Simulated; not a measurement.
# Run report: SiO2, geometry relaxation (part 3 of 3)

Continued. System: SiO2 (Pccn, 24 atoms in the cell). Method: DFT LDA, scalar-relativistic, plane waves, PAW, no spin polarisation; cutoff 420 eV, 6×4×4 k-mesh, Gaussian smearing of 0.02 eV. The structure derives from a Materials Project entry. It belongs to a series of runs on one base structure; here: volume × 0.91, shape and atoms relaxed.

Output, continued
```
--- Relaxed structure (6 steps of the walk, 6 accepted, 2 SCFs on fresh bases) ---
  F+E_penalty+E_count = -13780.68103032 eV   max|allowed force component| = 7.552e-3 eV/Å   (the final SCF, on the basis selected at the relaxed cell)
  cell:  # Å, volume = 292.7389 Å³
    - [4.542624699949307, 0.0, 0.0]
    - [0.0, 8.139584860612288, 0.0]
    - [0.0, 0.0, 7.917193349086526]
  atoms:
    - { symbol: Si, position: [0.17707621679198846, 0.06250652117166546, 0.1580061281573814] }
    - { symbol: Si, position: [0.17707621679198846, 0.43749347882833456, 0.6580061281573815] }
    - { symbol: Si, position: [0.6770762167919884, 0.5625065211716654, 0.8419938718426185] }
    - { symbol: Si, position: [0.3229237832080116, 0.43749347882833456, 0.1580061281573814] }
    - { symbol: Si, position: [0.8229237832080115, 0.5625065211716654, 0.34199387184261854] }
    - { symbol: Si, position: [0.8229237832080115, 0.9374934788283346, 0.8419938718426185] }
    - { symbol: Si, position: [0.6770762167919884, 0.9374934788283346, 0.34199387184261854] }
    - { symbol: Si, position: [0.3229237832080116, 0.06250652117166546, 0.6580061281573815] }
    - { symbol: O, position: [0.5308846678035941, 0.046346935593980954, 0.8220837875874777] }
    - { symbol: O, position: [0.5308846678035941, 0.45365306440601894, 0.32208378758747763] }
    - { symbol: O, position: [0.46911533219640594, 0.5463469355939808, 0.6779162124125224] }
    - { symbol: O, position: [0.24999999999999997, 0.24999999999999997, 0.6312337525358273] }
    - { symbol: O, position: [0.030884667803594095, 0.5463469355939808, 0.17791621241252237] }
    - { symbol: O, position: [0.46911533219640594, 0.953653064406019, 0.17791621241252237] }
    - { symbol: O, position: [0.969115332196406, 0.046346935593980954, 0.32208378758747763] }
    - { symbol: O, position: [2.6876128960632605e-19, 0.49999999999999994, 0.5] }
    - { symbol: O, position: [0.7499999999999999, 0.7500000000000001, 0.36876624746417297] }
    - { symbol: O, position: [0.7499999999999999, 0.7500000000000001, 0.8687662474641727] }
    - { symbol: O, position: [0.969115332196406, 0.4536530644060189, 0.8220837875874777] }
    - { symbol: O, position: [0.49999999999999994, 0.49999999999999994, -8.460967189295799e-21] }
    - { symbol: O, position: [0.24999999999999997, 0.24999999999999997, 0.1312337525358271] }
    - { symbol: O, position: [0.030884667803594095, 0.953653064406019, 0.6779162124125224] }
    - { symbol: O, position: [2.6876128960632605e-19, 8.693941709670559e-21, -8.460967189295799e-21] }
    - { symbol: O, position: [0.49999999999999994, 8.693941709670535e-21, 0.5] }
```

Trajectory as extended XYZ (Å, eV, eV/Å), 4 of the 8 frames kept, from step=1 to step=8
```
24
Lattice="4.5383 0.0000 0.0000 0.0000 8.0540 0.0000 0.0000 0.0000 8.0089" Properties=species:S:1:pos:R:3:forces:R:3 step=1 energy=-13780.55967 pressure_GPa=12.49
Si    0.7616    0.5048    1.2683    0.0444  -0.0290   0.0457
Si    0.7616    3.5222    5.2728    0.0444   0.0290   0.0457
Si    3.0307    4.5318    6.7405    0.0444  -0.0290  -0.0457
Si    1.5076    3.5222    1.2683   -0.0444   0.0290   0.0457
Si    3.7768    4.5318    2.7361   -0.0444  -0.0290  -0.0457
Si    3.7768    7.5492    6.7405   -0.0444   0.0290  -0.0457
Si    3.0307    7.5492    2.7361    0.0444   0.0290  -0.0457
Si    1.5076    0.5048    5.2728   -0.0444  -0.0290   0.0457
O     2.4754    0.3850    6.5362   -0.1449   0.3070   0.3880
O     2.4754    3.6420    2.5318   -0.1449  -0.3070   0.3880
O     2.0629    4.4121    5.4771    0.1449   0.3070  -0.3880
O     1.1346    2.0135    5.0771    0.0000   0.0000  -0.1630
O     0.2063    4.4121    1.4726   -0.1449   0.3070  -0.3880
O     2.0629    7.6690    1.4726    0.1449  -0.3070  -0.3880
O     4.3321    0.3850    2.5318    0.1449   0.3070   0.3880
O     0.0000    4.0270    4.0044    0.0000   0.0000   0.0000
O     3.4037    6.0405    2.9317    0.0000   0.0000   0.1630
O     3.4037    6.0405    6.9362    0.0000   0.0000   0.1630
O     4.3321    3.6420    6.5362    0.1449  -0.3070   0.3880
O     2.2692    4.0270    0.0000    0.0000   0.0000   0.0000
O     1.1346    2.0135    1.0727    0.0000   0.0000  -0.1630
O     0.2063    7.6690    5.4771   -0.1449  -0.3070  -0.3880
O     0.0000    0.0000    0.0000    0.0000   0.0000   0.0000
O     2.2692    0.0000    4.0044    0.0000   0.0000   0.0000
24
Lattice="4.5395 0.0000 0.0000 0.0000 8.1383 0.0000 0.0000 0.0000 7.9238" Properties=species:S:1:pos:R:3:forces:R:3 step=3 energy=-13780.64053 pressure_GPa=7.87
Si    0.8129    0.5059    1.2526   -0.5350   0.0950   0.0426
Si    0.8129    3.5633    5.2145   -0.5350  -0.0950   0.0426
Si    3.0826    4.5750    6.6712   -0.5350   0.0950  -0.0426
Si    1.4569    3.5633    1.2526    0.5350  -0.0950   0.0426
Si    3.7267    4.5750    2.7093    0.5350   0.0950  -0.0426
Si    3.7267    7.6324    6.6712    0.5350  -0.0950  -0.0426
Si    3.0826    7.6324    2.7093   -0.5350  -0.0950  -0.0426
Si    1.4569    0.5059    5.2145    0.5350   0.0950   0.0426
O     2.4108    0.3784    6.5243   -0.4633   0.1796  -0.3769
O     2.4108    3.6907    2.5624   -0.4633  -0.1796  -0.3769
O     2.1288    4.4476    5.3614    0.4633   0.1796   0.3769
O     1.1349    2.0346    5.0078    0.0000   0.0000   0.0130
O     0.1410    4.4476    1.3995   -0.4633   0.1796   0.3769
O     2.1288    7.7599    1.3995    0.4633  -0.1796   0.3769
O     4.3986    0.3784    2.5624    0.4633   0.1796  -0.3769
O     0.0000    4.0691    3.9619    0.0000   0.0000   0.0000
O     3.4047    6.1037    2.9160    0.0000   0.0000  -0.0130
O     3.4047    6.1037    6.8779    0.0000   0.0000  -0.0130
O     4.3986    3.6907    6.5243    0.4633  -0.1796  -0.3769
O     2.2698    4.0691    0.0000    0.0000   0.0000   0.0000
O     1.1349    2.0346    1.0459    0.0000   0.0000   0.0130
O     0.1410    7.7599    5.3614   -0.4633  -0.1796   0.3769
O     0.0000    0.0000    0.0000    0.0000   0.0000   0.0000
O     2.2698    0.0000    3.9619    0.0000   0.0000   0.0000
24
Lattice="4.5401 0.0000 0.0000 0.0000 8.1345 0.0000 0.0000 0.0000 7.9266" Properties=species:S:1:pos:R:3:forces:R:3 step=6 energy=-13780.68052 pressure_GPa=8.44
Si    0.8030    0.5079    1.2521    0.0051  -0.0061   0.0089
Si    0.8030    3.5593    5.2154    0.0051   0.0061   0.0089
Si    3.0730    4.5752    6.6745    0.0051  -0.0061  -0.0089
Si    1.4671    3.5593    1.2521   -0.0051   0.0061   0.0089
Si    3.7371    4.5752    2.7112   -0.0051  -0.0061  -0.0089
Si    3.7371    7.6266    6.6745   -0.0051   0.0061  -0.0089
Si    3.0730    7.6266    2.7112    0.0051   0.0061  -0.0089
Si    1.4671    0.5079    5.2154   -0.0051  -0.0061   0.0089
O     2.4106    0.3782    6.5155    0.0043  -0.0027  -0.0038
O     2.4106    3.6891    2.5522    0.0043   0.0027  -0.0038
O     2.1295    4.4454    5.3745   -0.0043  -0.0027   0.0038
O     1.1350    2.0336    5.0039    0.0000   0.0000  -0.0087
O     0.1406    4.4454    1.4111    0.0043  -0.0027   0.0038
O     2.1295    7.7563    1.4111   -0.0043   0.0027   0.0038
O     4.3995    0.3782    2.5522   -0.0043  -0.0027  -0.0038
O     0.0000    4.0673    3.9633    0.0000   0.0000   0.0000
O     3.4050    6.1009    2.9227    0.0000   0.0000   0.0087
O     3.4050    6.1009    6.8860    0.0000   0.0000   0.0087
O     4.3995    3.6891    6.5155   -0.0043   0.0027  -0.0038
O     2.2700    4.0673    0.0000    0.0000   0.0000   0.0000
O     1.1350    2.0336    1.0406    0.0000   0.0000  -0.0087
O     0.1406    7.7563    5.3745    0.0043   0.0027   0.0038
O     0.0000    0.0000    0.0000    0.0000   0.0000   0.0000
O     2.2700    0.0000    3.9633    0.0000   0.0000   0.0000
24
Lattice="4.5426 0.0000 0.0000 0.0000 8.1396 0.0000 0.0000 0.0000 7.9172" Properties=species:S:1:pos:R:3:forces:R:3 step=8 energy=-13780.68103 pressure_GPa=8.41
Si    0.8044    0.5088    1.2510   -0.0021  -0.0076   0.0012
Si    0.8044    3.5610    5.2096   -0.0021   0.0076   0.0012
Si    3.0757    4.5786    6.6662   -0.0021  -0.0076  -0.0012
Si    1.4669    3.5610    1.2510    0.0021   0.0076   0.0012
Si    3.7382    4.5786    2.7076    0.0021  -0.0076  -0.0012
Si    3.7382    7.6308    6.6662    0.0021   0.0076  -0.0012
Si    3.0757    7.6308    2.7076   -0.0021   0.0076  -0.0012
Si    1.4669    0.5088    5.2096    0.0021  -0.0076   0.0012
O     2.4116    0.3772    6.5086   -0.0027   0.0011  -0.0004
O     2.4116    3.6925    2.5500   -0.0027  -0.0011  -0.0004
O     2.1310    4.4470    5.3672    0.0027   0.0011   0.0004
O     1.1357    2.0349    4.9976    0.0000   0.0000  -0.0008
O     0.1403    4.4470    1.4086   -0.0027   0.0011   0.0004
O     2.1310    7.7623    1.4086    0.0027  -0.0011   0.0004
O     4.4023    0.3772    2.5500    0.0027   0.0011  -0.0004
O     0.0000    4.0698    3.9586    0.0000   0.0000   0.0000
O     3.4070    6.1047    2.9196    0.0000   0.0000   0.0008
O     3.4070    6.1047    6.8782    0.0000   0.0000   0.0008
O     4.4023    3.6925    6.5086    0.0027  -0.0011  -0.0004
O     2.2713    4.0698    0.0000    0.0000   0.0000   0.0000
O     1.1357    2.0349    1.0390    0.0000   0.0000  -0.0008
O     0.1403    7.7623    5.3672   -0.0027  -0.0011   0.0004
O     0.0000    0.0000    0.0000    0.0000   0.0000   0.0000
O     2.2713    0.0000    3.9586    0.0000   0.0000   0.0000
```

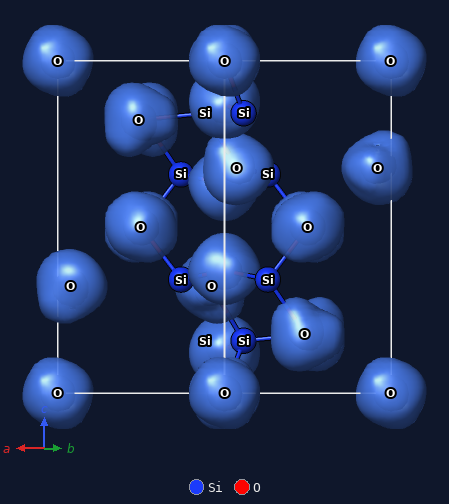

Isosurface of the ELF at 0.75 (blue), seen along [110]. Core shells and regions of very low density are left out. Sticks mark near contacts. The outline is the cell set on symmetry axes. Values along some short contacts: In a PAW calculation such maps are meaningful between the atoms, not at the nuclei.

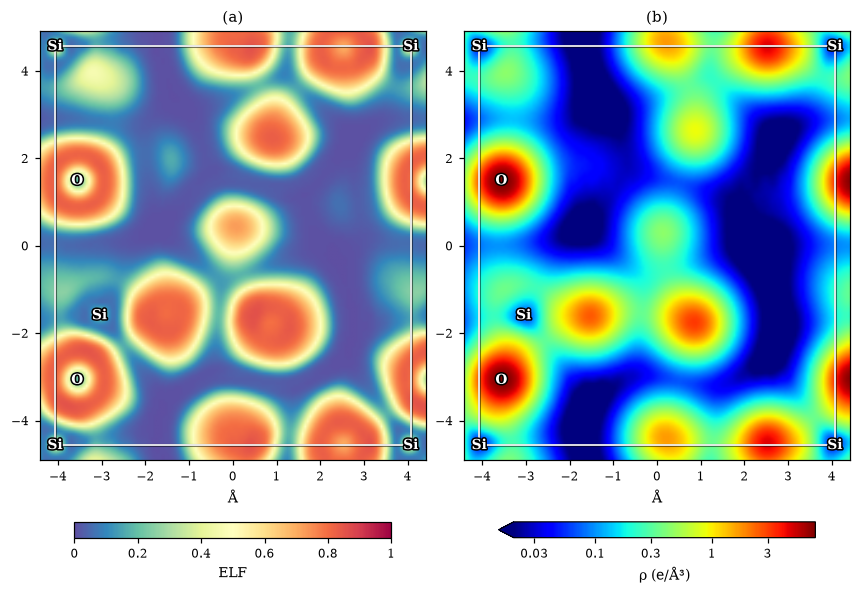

(a) ELF; (b) valence electron density on the (101) plane of the conventional cell. The section cuts through Si and O sites. Si–O (1.57 Å): ρ is about 1.3 e/Å³ halfway; the ELF peaks at about 0.85 between the atoms, which marks a shared but strongly polarised pair. Away from the nuclei the density in this plane falls to 0.007 e/Å³ at its lowest.

The run was set up as follows.

Input file
```yaml
crystal:
  lattice:
    - [4.5383300766, 0.0, 0.0]
    - [0.0, 8.054044143, 0.0]
    - [0.0, 0.0, 8.0088522109]
  atoms:
    - { symbol: Si, position: [0.1678058534, 0.062676287, 0.1583671679] }
    - { symbol: Si, position: [0.1678058534, 0.437323713, 0.6583671679] }
    - { symbol: Si, position: [0.6678058534, 0.562676287, 0.8416328321] }
    - { symbol: Si, position: [0.3321941466, 0.437323713, 0.1583671679] }
    - { symbol: Si, position: [0.8321941466, 0.562676287, 0.3416328321] }
    - { symbol: Si, position: [0.8321941466, 0.937323713, 0.8416328321] }
    - { symbol: Si, position: [0.6678058534, 0.937323713, 0.3416328321] }
    - { symbol: Si, position: [0.3321941466, 0.062676287, 0.6583671679] }
    - { symbol: O, position: [0.5454489851, 0.0478075158, 0.8161230513] }
    - { symbol: O, position: [0.5454489851, 0.4521924842, 0.3161230513] }
    - { symbol: O, position: [0.4545510149, 0.5478075158, 0.6838769487] }
    - { symbol: O, position: [0.25, 0.25, 0.6339385989] }
    - { symbol: O, position: [0.0454489851, 0.5478075158, 0.1838769487] }
    - { symbol: O, position: [0.4545510149, 0.9521924842, 0.1838769487] }
    - { symbol: O, position: [0.9545510149, 0.0478075158, 0.3161230513] }
    - { symbol: O, position: [0.0, 0.5, 0.5] }
    - { symbol: O, position: [0.75, 0.75, 0.3660614011] }
    - { symbol: O, position: [0.75, 0.75, 0.8660614011] }
    - { symbol: O, position: [0.9545510149, 0.4521924842, 0.8161230513] }
    - { symbol: O, position: [0.5, 0.5, 0.0] }
    - { symbol: O, position: [0.25, 0.25, 0.1339385989] }
    - { symbol: O, position: [0.0454489851, 0.9521924842, 0.6838769487] }
    - { symbol: O, position: [0.0, 0.0, 0.0] }
    - { symbol: O, position: [0.5, 0.0, 0.5] }
basis:
  ecutwfc: 420
kpoints:
  mp_grid: { grid: [6, 4, 4] }
hamiltonian:
  xc: lda
scf:
  occupations: { method: gaussian, width: 0.02 }
output:
  forces: true
  stress: true
  eigenvalues: true
  write_density: true
  write_potential: true
  elf: true
  volumetric_format: npy
relax:
  adjacent_minimum: "off"
  f_tol: 0.01
  max_steps: 30
  cell: { stress_tol: 0.1, fix: [volume] }
```

Run as:
```bash
dft run input.yaml --threads 4 --pin off --max-ram 10240MiB --backend cpu --events-out ev --progress --plain --runs-dir out
```

Results in brief

| quantity | value |
| --- | --- |
| outcome | converged |
| space group (tolerance 0.01 Å) | Pccn (56) |
| electrons treated | 128 |
| free energy | −13780.6810 eV |
| Fermi energy | 5.550 eV |
| gap on the k-point mesh | 5.69 eV |
| pressure | 8.41 GPa |
| final volume | 292.74 Å³ |
| largest force (length of the vector) at the end | 0.008 eV/Å |
| final cell | a = 4.543 Å, b = 8.140 Å, c = 7.917 Å, α = 90.00°, β = 90.00°, γ = 90.00° |
| hardware | 4 threads of Oxide Virtual Turin-like (Zen 5), 32 GiB of memory available, shared host |
| wall time | 2.7 min (CPU time 10 min) |
| peak memory | 1.3 GiB |

The cell is under a pressure of 8.4 GPa at this level, so it is not at its volume of zero pressure.
